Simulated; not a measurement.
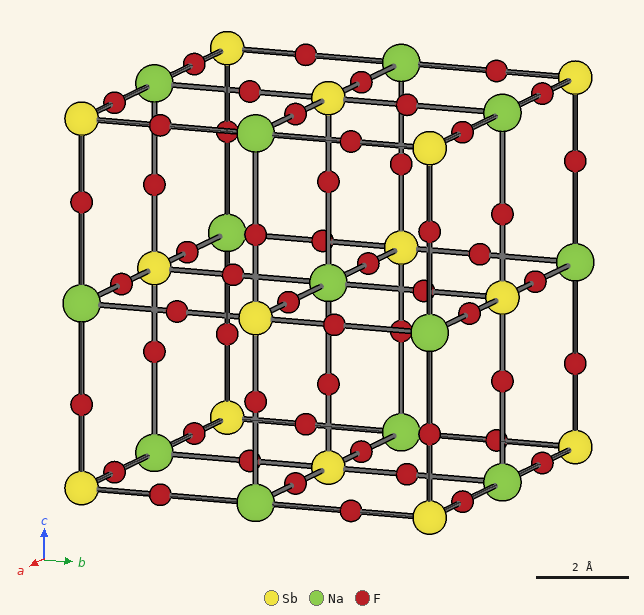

This ball-and-stick model is shown slightly off an axis. The wireframe shows the conventional unit cell. Cell: a = 8.29 Å, b = 8.29 Å, c = 8.29 Å, α = 90.00°, β = 90.00°, γ = 90.00°.

Where the cell comes from: a structure as deposited in the Crystallography Open Database, scaled to 103.4 % of the listed volume. No relaxation was applied. It went into a calculation with the program.

Question: Describe the crystal.

Answer: The solid is NaSbF₆. The structure has Fm-3m (No. 225) symmetry and a face-centred cubic lattice. Counting shared atoms by their share gives 4 Na, 4 Sb, 24 F, or 32 atoms. The Sb atoms are each bonded to six F in an octahedral arrangement at about 1.9 Å. Around each Na lie six F in an octahedral arrangement at about 2.3 Å. F sits among one Sb and one Na in a nearly linear arrangement (about 1.9 Å to Sb, 2.3 Å to Na). With all bonds counted the structure is a three-dimensional framework. Leaving out the bonds to Na, what remains is separate SbF6 groups.

Level of theory and settings: unnamed code, DFT, PAW plane waves, r2SCAN, 500 eV cutoff, k-points about 0.22 Å⁻¹ apart, Fermi-Dirac smearing of 0.012 eV, no spin polarisation.

Question: How large a gap does the method give, if there is one?

Answer: An insulator at this level, with a gap of 6.56 eV on the k-mesh.

Question: What charge does Bader's analysis assign to each element?

Answer: Na +0.93 e; Sb +3.46 e; F -0.73 e.

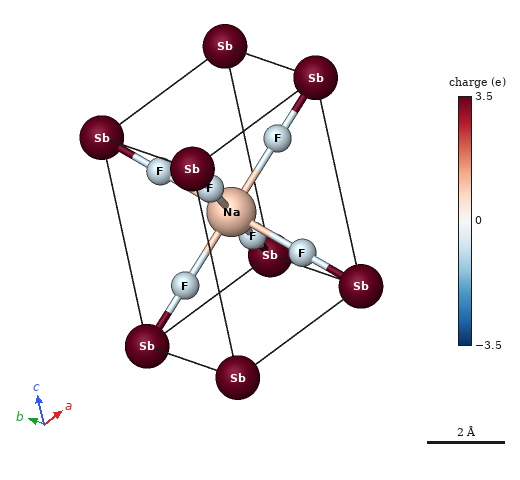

The atoms coloured by those charges. The run's cell of 8 atoms is drawn, so axes and origin can differ from the first picture.

Question: Has the structure come to rest?

Answer: No. The largest force is 0.53 eV/Å, on F. The pressure is 2.1 GPa, so the cell would expand.

Time and hardware: the run behind this (8 atoms in its input) took 48 s on one thread (processor not recorded). The program was a development build.
